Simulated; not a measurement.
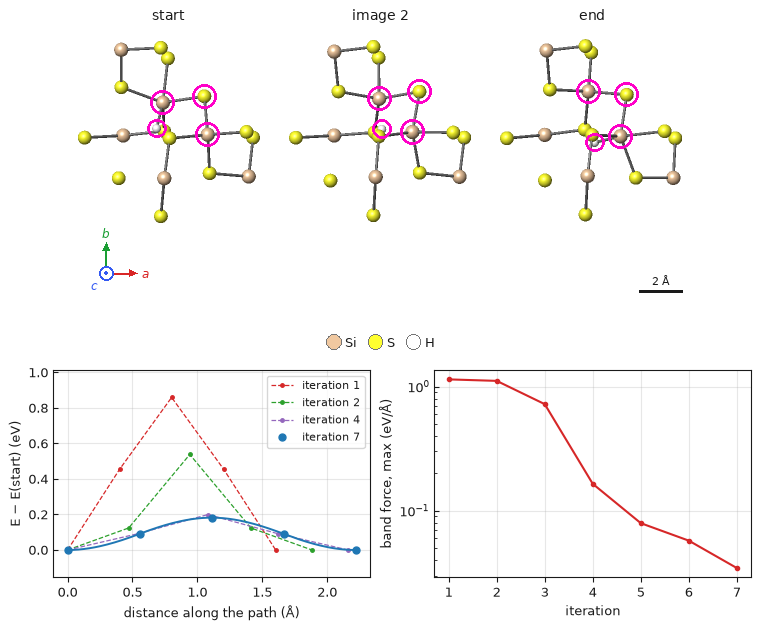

NEB run on a defect cell of composition Si8HS16 (cell charge −1) (25 atoms in the cell). Images are numbered from 0 (start) to 4 (end). The plot follows the band through its iterations. A ball-and-stick model of the atoms within 4.7 Å of the middle of the path, seen along the c axis. The atoms that move most are ringed. Bonds to atoms that aren't drawn are left out.

All numbers below come from DFT PBE, scalar-relativistic, plane waves, PAW. Set-up: plane-wave cutoff 420 eV; k-point mesh 2 × 2 × 2; Gaussian smearing 0.02 eV; 3 movable images; climbing image.

Question: Did the band converge, and can the barrier be trusted?

Answer: The run is converged, with reservations. The band converged in 7 iterations. The largest component of the band force went from 1.1 to 0.035 eV/Å. The climbing image converged on the top of the path. Its curvatures weren't checked. The first iteration put the highest image at 0.859 eV. The two ends have the same energy, and the highest point, image 2, lies 0.182 eV above the start.

Limits of the set-up: the periodic images lie only 8.0 Å apart, so the values are limited by the cell's size; the cell is charged, on a uniform background, and energies carry no finite-size correction.

The run took 2.2 min on 4 threads of Intel(R) Xeon(R) Platinum 8259CL CPU @ 2.50GHz (Skylake/Cascade Lake), on a shared host, peak memory 1.7 GiB.
